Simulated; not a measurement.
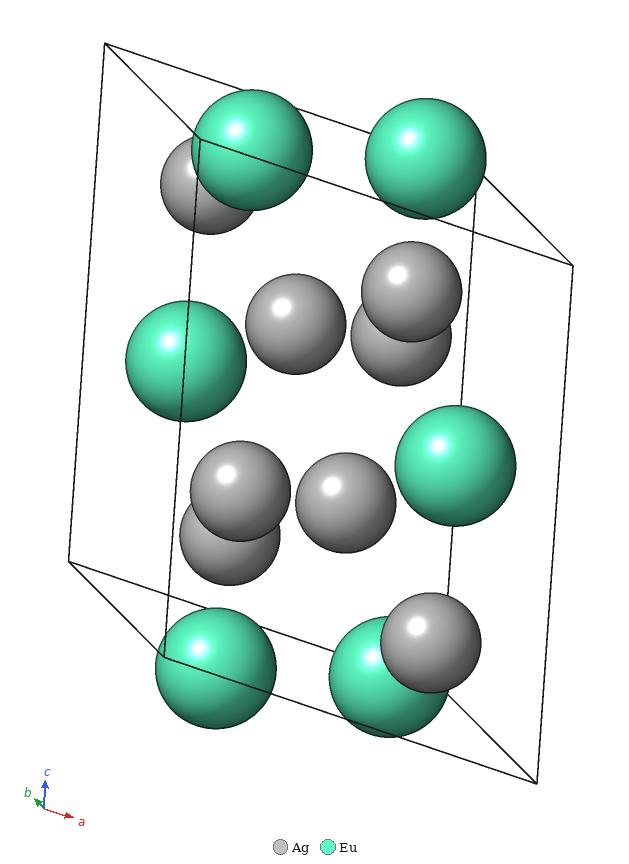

View slightly off an axis, drawn as a spheres-only model. The cell (the run's own, in a reduced setting) is outlined; an atom on or near a face, edge or corner is repeated at each equivalent position.

```xyz
12
Lattice="-2.4115 3.7992 -4.1422 2.4115 3.7992 4.1422 7.2346 -3.7992 -4.1422" Properties=species:S:1:pos:R:3 pbc="T T T"
Ag    2.4115    0.4559   -1.4083
Ag    7.2346    0.4559   -1.4083
Ag    4.8231   -0.4559   -5.5505
Ag    2.4115    3.3433   -1.4083
Ag    0.0000    3.3433   -2.7338
Ag    4.8231    3.3433   -2.7338
Ag    4.8231    0.4559   -2.7338
Ag    2.4115    4.2551    1.4083
Eu    7.2346   -1.8996   -3.8108
Eu    4.8231    1.8996    0.3314
Eu    2.4115    1.8996   -4.4736
Eu    0.0000    5.6988   -0.3314
```

Setup: DFT, PAW plane waves, PBE+U; a kinetic-energy cutoff of 420 eV, k-points about 0.38 Å⁻¹ apart, Gaussian smearing of 0.057 eV, U_eff = 3.72 eV on Eu f, collinear spins. The state is ferromagnetic.

### What does a Bader analysis give?

Eu +1.21 e; Ag -0.60 e.

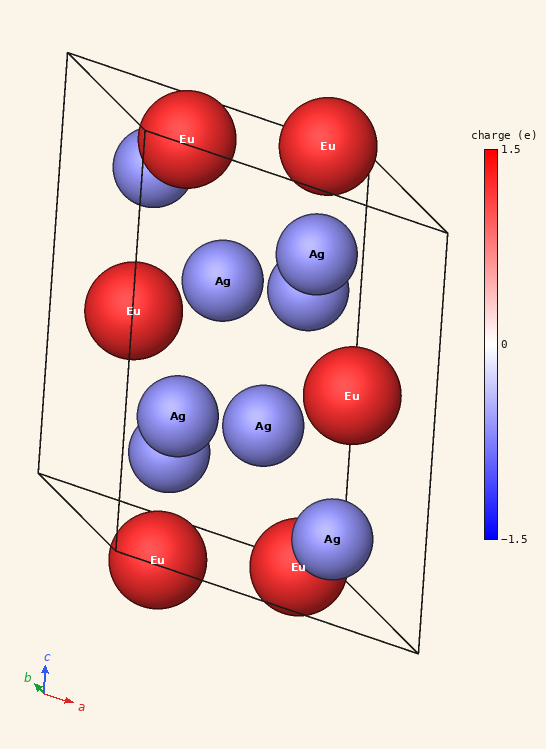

The atoms coloured by those charges.

The model is a structure as deposited in the Crystallography Open Database, scaled to 104.5 % of the listed volume; its atoms and cell weren't optimised. It was the input of a calculation with the program.

Time and hardware: the run behind this (12 atoms in its input) took 5.1 min of wall time on 2 threads (processor not recorded). Command: `dft run input.yaml --threads 2 --pin off --max-ram 5120MiB --backend cpu --events-out ev --progress --plain --runs-dir out`. The program was a development build.
